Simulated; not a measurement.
## What a change does: single-point calculation on LaNi2Ge2

System: LaNi2Ge2 (I4/mmm, 5 atoms in the cell).
Method of run A: Kohn-Sham DFT of a periodic cell, PBE, built-in PAW, spin-polarised.

The structure derives from a Materials Project entry. Text and figures count atoms from 1; the logs count them from 0 in places.

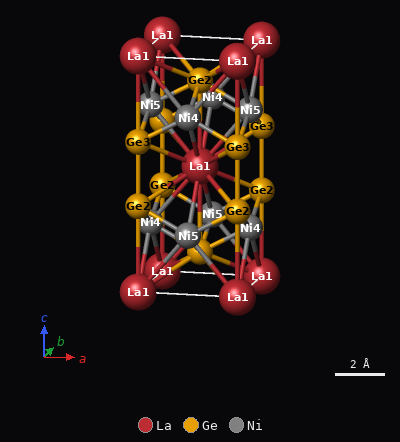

Figure 1. The structure as given in the input (ball-and-stick view of the cell 2 times as large as that of the calculation, set on its symmetry axes, seen slightly off an axis; atoms are numbered from 1 in the order of the input).

Input file, run A:
```yaml
crystal:
  lattice:
    - [-2.0921672571, 2.0921672571, 4.9407751216]
    - [2.0921672571, -2.0921672571, 4.9407751216]
    - [2.0921672571, 2.0921672571, -4.9407751216]
  atoms:
    - { symbol: La, position: [0.0, 0.0, 0.0] }
    - { symbol: Ge, position: [0.36339412, 0.36339412, 0.0] }
    - { symbol: Ge, position: [0.63660588, 0.63660588, 0.0] }
    - { symbol: Ni, position: [0.75, 0.25, 0.5], spin: 1.0 }
    - { symbol: Ni, position: [0.25, 0.75, 0.5], spin: 1.0 }
hamiltonian:
  xc: pbe
  pseudopotentials: { kind: paw }
magnetization:
  spin_polarized: true
kpoints:
  mp_grid: { grid: [9, 9, 9] }
scf:
  occupations: { method: fermi_dirac, width: 0.05 }
output:
  forces: true
  stress: true
  eigenvalues: true
  write_density: true
  write_potential: true
  elf: true
  volumetric_format: npy
```

Command:
```bash
dft run input.yaml --threads 2 --pin off --max-ram 5120MiB --backend cpu --events-out ev --progress --plain --runs-dir out
```

Hardware: 2 threads of Arm Neoverse V2, 24 GiB of memory available, shared host.

Output, shortened to warnings, some set-up lines, iterations and results (run A):
```
WARN: the starting moments were not kept: the SCF closed with an absolute magnetisation of 3.0e-6 μB, where they sum to 2 μB in size (2 sites). That is at most 0.1 of that sum. Measured as dr2_m measures the in/out step, that magnetisation stands 4.0e-12 eV from none, at or under the dr2_threshold of 1.0e-7 eV: it is no larger than a step whose dr2_m would equal this threshold. The system may …
Basis set: ecut = 420 eV, 1661 PW (Γ), exchange–correlation on 80×80×80 points (8 copies of the dense FFT grid, shifted against one another)
Symmetry: 16 space group operations
k-points: 75 of 729
Initial density: superposition of atomic densities (chi_scale 0.1, normalization cell, long waves kept (reshape's long-wave potential 0.00 eV rms))
[...]
SCF iter   1: F=—  HF=-26523.224746 eV  |F-HF|=—  |Δ(HF+E_count)|=         —  Δρ=6.23e-2 (↑6.23e-2 ↓5.24e-2)  dr2=1.08e1  dr2_m=1.67e-1  M=1.593 μB ∫|m|=1.759 μB  β_m=0.30  …
SCF iter   2: F=—  HF=-26519.893110 eV  |F-HF|=—  |Δ(HF+E_count)|=    3.33e0  Δρ=4.80e-2 (↑1.80e-2 ↓4.80e-2)  dr2=1.26e0  dr2_m=6.64e-1  M=1.030 μB ∫|m|=1.092 μB  β_m=0.28  …
SCF iter   3: F=—  HF=-26520.826315 eV  |F-HF|=—  |Δ(HF+E_count)|=   9.33e-1  Δρ=3.55e-2 (↑2.09e-2 ↓3.55e-2)  dr2=5.83e-1  dr2_m=5.45e-1  M=0.942 μB ∫|m|=0.997 μB  β_m=0.13  …
SCF iter   4: F=—  HF=-26521.341181 eV  |F-HF|=—  |Δ(HF+E_count)|=   5.15e-1  Δρ=3.61e-2 (↑1.94e-2 ↓3.61e-2)  dr2=5.25e-1  dr2_m=5.46e-1  M=0.781 μB ∫|m|=0.831 μB  β_m=0.16  …
SCF iter   5: F=—  HF=-26522.213694 eV  |F-HF|=—  |Δ(HF+E_count)|=   8.73e-1  Δρ=2.33e-2 (↑2.33e-2 ↓2.17e-2)  dr2=1.65e-1  dr2_m=3.71e-1  M=0.562 μB ∫|m|=0.610 μB  β_m=0.39  …
[... 7 lines ...]
SCF iter  13: F=—  HF=-26522.937383 eV  |F-HF|=—  |Δ(HF+E_count)|=   1.03e-6  Δρ=2.42e-5 (↑2.04e-5 ↓2.42e-5)  dr2=9.81e-7  dr2_m=5.02e-9  M=0.000 μB ∫|m|=0.000 μB  β_m=0.88  …
SCF iter  14: F=—  HF=-26522.937383 eV  |F-HF|=—  |Δ(HF+E_count)|=   1.97e-7  Δρ=1.39e-5 (↑1.18e-5 ↓1.39e-5)  dr2=4.71e-7  dr2_m=1.30e-9  M=-0.000 μB ∫|m|=0.000 μB  β_m=0.79  …
SCF iter  15: F=—  HF=-26522.937383 eV  |F-HF|=—  |Δ(HF+E_count)|=   3.78e-8  Δρ=4.52e-6 (↑3.04e-6 ↓4.52e-6)  dr2=3.83e-8  dr2_m=5.73e-10  M=-0.000 μB ∫|m|=0.000 μB  β_m=0.89 …
SCF iter  16: F=-26522.937383 eV  HF=-26522.937383 eV  |F-HF|=5.09e-10  |Δ(HF+E_count)|=   4.28e-9  Δρ=5.32e-7 (↑5.32e-7 ↓4.39e-7)  dr2=8.94e-10  dr2_m=3.92e-12  M=-0.000 μB …
SCF 1 converged in 16 iterations: F = -26522.937383 eV  dr2 = 8.94e-10
WARN: the starting moments were not kept: the SCF closed with an absolute magnetisation of 3.0e-6 μB, where they sum to 2 μB in size (2 sites). That is at most 0.1 of that sum. Measured as dr2_m measures the in/out step, that magnetisation stands 4.0e-12 eV from none, at or under the dr2_threshold …
SCF converged after 16 iterations
Magnetization: -0.0000 μB (37.5000 up, 37.5000 down)
Absolute magnetization: 0.0000 μB (∫|ρ↑−ρ↓|, with the PAW one-centre terms)
Spin contamination: 0.0000 ħ² per cell (⟨S²⟩ above its minimum at these occupations)
Per-site moments (μB) at R_I (Å): [(2.0104551425671924e-7, 1.3353777919098038), (-8.992561361897188e-9, 0.9789995389842479), (-8.992561399806712e-9, 0.9789995389842481), (-8.920059277697637e-7, 0.9789995389842479), (-8.920059277545158e-7, 0.9789995389842479)]
Free energy (F): -26522.937383 eV
Harris-Foulkes:  -26522.937383 eV  (|F-HF|=5.09e-10)
Internal energy: -26522.902718 eV  (E = F + TS)
E sigma→0 (E₀):  -26522.920051 eV
Entropy (-TS):   -0.034664 eV (-6.933 meV/atom)
Fermi energy:    14.024966 eV
--- Per-component energies (eV) ---
  E_band       = -855.598041
  E_kinetic    = 987.007805
  E_local      = -14137.292373  (includes V_loc(G=0)·N_el)
  E_nonlocal   = 2209.894108
  E_hartree    = 6168.483945
[...]
```

The input of run B differs as follows (lines with − go, lines with + come):
```diff
-    - { symbol: La, position: [0.0, 0.0, 0.0] }
-    - { symbol: Ge, position: [0.36339412, 0.36339412, 0.0] }
-    - { symbol: Ge, position: [0.63660588, 0.63660588, 0.0] }
-    - { symbol: Ni, position: [0.75, 0.25, 0.5], spin: 1.0 }
-    - { symbol: Ni, position: [0.25, 0.75, 0.5], spin: 1.0 }
+    - { symbol: La, position: [0.008497, -0.00105, 0.001257] }
+    - { symbol: Ge, position: [0.371363, 0.351888, -0.007569] }
+    - { symbol: Ge, position: [0.62676, 0.631341, -0.002273] }
+    - { symbol: Ni, position: [0.74173, 0.258414, 0.49029], spin: 1.0 }
+    - { symbol: Ni, position: [0.240266, 0.735105, 0.483123], spin: 1.0 }
-  write_density: true
-  write_potential: true
-  elf: true
-  volumetric_format: npy
```

How does run B compare with run A?

With the same functional and potentials, run B lies 8.9 meV per atom higher. The pressure goes from 2.60 to 2.20 GPa. The largest force goes from 0.243 to 0.712 eV/Å. The SCF takes 18 iterations against 16. The irreducible k-points go from 75 to 365. On the same kind of shared host run B took about 8.9 times as long.

Output, shortened to warnings, some set-up lines, iterations and results (run B):
```
WARN: the starting moments were not kept: the SCF closed with an absolute magnetisation of 5.9e-7 μB, where they sum to 2 μB in size (2 sites). That is at most 0.1 of that sum. Measured as dr2_m measures the in/out step, that magnetisation stands 3.3e-14 eV from none, at or under the dr2_threshold of 1.0e-7 eV: it is no larger than a step whose dr2_m would equal this threshold. The system may …
Basis set: ecut = 420 eV, 1661 PW (Γ), exchange–correlation on 80×80×80 points (8 copies of the dense FFT grid, shifted against one another)
Symmetry: 1 space group operations
k-points: 365 of 729 (time reversal used)
Initial density: superposition of atomic densities (chi_scale 0.1, normalization cell, long waves kept (reshape's long-wave potential 0.00 eV rms))
[...]
SCF iter   1: F=—  HF=-26523.238351 eV  |F-HF|=—  |Δ(HF+E_count)|=         —  Δρ=6.21e-2 (↑6.21e-2 ↓5.18e-2)  dr2=1.08e1  dr2_m=1.63e-1  M=1.576 μB ∫|m|=1.760 μB  β_m=0.30  …
SCF iter   2: F=—  HF=-26519.962153 eV  |F-HF|=—  |Δ(HF+E_count)|=    3.28e0  Δρ=4.45e-2 (↑1.66e-2 ↓4.45e-2)  dr2=1.24e0  dr2_m=5.27e-1  M=1.112 μB ∫|m|=1.180 μB  β_m=0.28  …
SCF iter   3: F=—  HF=-26520.862085 eV  |F-HF|=—  |Δ(HF+E_count)|=   9.00e-1  Δρ=3.28e-2 (↑1.87e-2 ↓3.28e-2)  dr2=5.88e-1  dr2_m=4.38e-1  M=1.029 μB ∫|m|=1.089 μB  β_m=0.14  …
SCF iter   4: F=—  HF=-26521.368250 eV  |F-HF|=—  |Δ(HF+E_count)|=   5.06e-1  Δρ=3.47e-2 (↑1.75e-2 ↓3.47e-2)  dr2=5.32e-1  dr2_m=4.73e-1  M=0.851 μB ∫|m|=0.907 μB  β_m=0.82  …
SCF iter   5: F=-26519.399595 eV  HF=-26523.175168 eV  |F-HF|=3.78e0  |Δ(HF+E_count)|=    1.81e0  Δρ=4.15e-2 (↑4.15e-2 ↓2.97e-2)  dr2=3.19e0  dr2_m=4.97e-2  M=0.928 μB …
[... 9 lines ...]
SCF iter  15: F=-26522.893109 eV  HF=-26522.893109 eV  |F-HF|=1.45e-8  |Δ(HF+E_count)|=   2.49e-7  Δρ=7.40e-6 (↑5.21e-6 ↓7.40e-6)  dr2=1.13e-7  dr2_m=1.84e-9  M=0.000 μB …
SCF iter  16: F=-26522.893108 eV  HF=-26522.893109 eV  |F-HF|=4.26e-7  |Δ(HF+E_count)|=   9.29e-8  Δρ=1.35e-5 (↑1.35e-5 ↓1.31e-5)  dr2=4.63e-7  dr2_m=5.47e-11  M=-0.000 μB …
SCF iter  17: F=-26522.893109 eV  HF=-26522.893109 eV  |F-HF|=5.50e-9  |Δ(HF+E_count)|=   3.07e-8  Δρ=1.31e-6 (↑1.22e-6 ↓1.31e-6)  dr2=5.22e-9  dr2_m=3.20e-11  M=-0.000 μB …
SCF iter  18: F=-26522.893109 eV  HF=-26522.893109 eV  |F-HF|=1.44e-8  |Δ(HF+E_count)|=  3.93e-10  Δρ=2.27e-6 (↑2.27e-6 ↓2.27e-6)  dr2=1.48e-8  dr2_m=3.39e-13  M=-0.000 μB …
SCF 1 converged in 18 iterations: F = -26522.893109 eV  dr2 = 1.48e-8
at 1 of the mixer's solves, the last at iteration 4, it left a direction of its history that read negative out of its fit and stepped the other way along it
WARN: the starting moments were not kept: the SCF closed with an absolute magnetisation of 5.9e-7 μB, where they sum to 2 μB in size (2 sites). That is at most 0.1 of that sum. Measured as dr2_m measures the in/out step, that magnetisation stands 3.3e-14 eV from none, at or under the dr2_threshold …
SCF converged after 18 iterations
Magnetization: -0.0000 μB (37.5000 up, 37.5000 down)
Absolute magnetization: 0.0000 μB (∫|ρ↑−ρ↓|, with the PAW one-centre terms)
Spin contamination: 0.0000 ħ² per cell (⟨S²⟩ above its minimum at these occupations)
Per-site moments (μB) at R_I (Å): [(-8.640331448246693e-8, 1.3062041940905909), (2.7505166384371213e-9, 0.9447297158289503), (-8.863339297989468e-9, 0.9804824800881162), (-2.2790173399322228e-8, 0.9447297158289503), (-5.484794737563819e-8, 0.9804824800881162)]
Free energy (F): -26522.893109 eV
Harris-Foulkes:  -26522.893109 eV  (|F-HF|=1.44e-8)
Internal energy: -26522.860023 eV  (E = F + TS)
E sigma→0 (E₀):  -26522.876566 eV
Entropy (-TS):   -0.033086 eV (-6.617 meV/atom)
Fermi energy:    13.997644 eV
--- Per-component energies (eV) ---
  E_band       = -854.937117
[...]
```

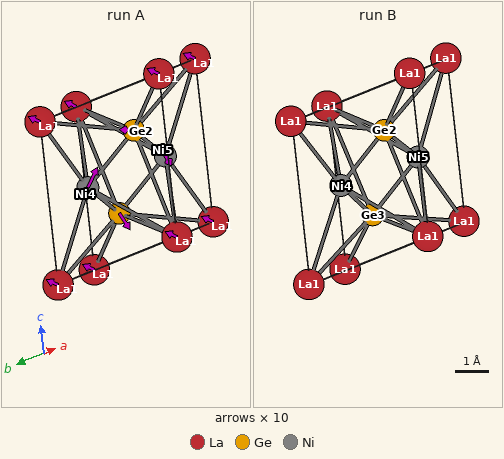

Figure 2. The two input geometries at one scale (ball-and-stick view of the reduced cell, seen at an oblique angle). The pink arrows on the first give the shifts of the atoms relative to the cell, with their mean removed, magnified 10 times. Ni4 moves most: 0.076 Å. Largest moves by element: Ni 0.076 Å, Ge 0.068 Å, La 0.045 Å. (The mean shift of all atoms is removed.) The lattice vectors keep their values. Among the contacts that change: La1–Ge3 3.591 → 3.685 Å, La1–Ni5 3.237 → 3.320 Å, Ge2–Ni4 2.373 → 2.290 Å, Ge2–Ge3 2.700 → 2.617 Å.

The two runs side by side:

| quantity | run A | run B |
| --- | --- | --- |
| outcome | converged | converged |
| free energy per atom (eV) | −5304.5875 | −5304.5786 |
| energy per atom, smearing taken to zero (eV) | −5304.5840 | −5304.5753 |
| gap on the mesh (eV) | 0.00 | 0.00 |
| net moment of the cell (μB) | 0.00 | 0.00 |
| absolute moment of the cell (μB) | 0.00 | 0.00 |
| pressure (GPa) | 2.60 | 2.20 |
| largest force (eV/Å) | 0.243 | 0.712 |
| SCF iterations | 16 | 18 |
| irreducible k-points | 75 | 365 |
| plane waves at Γ | 1661 | 1661 |
| wall time (shared host) | 37 s | 5.4 min |

For both runs: Warnings: starting moments were lost or changed.
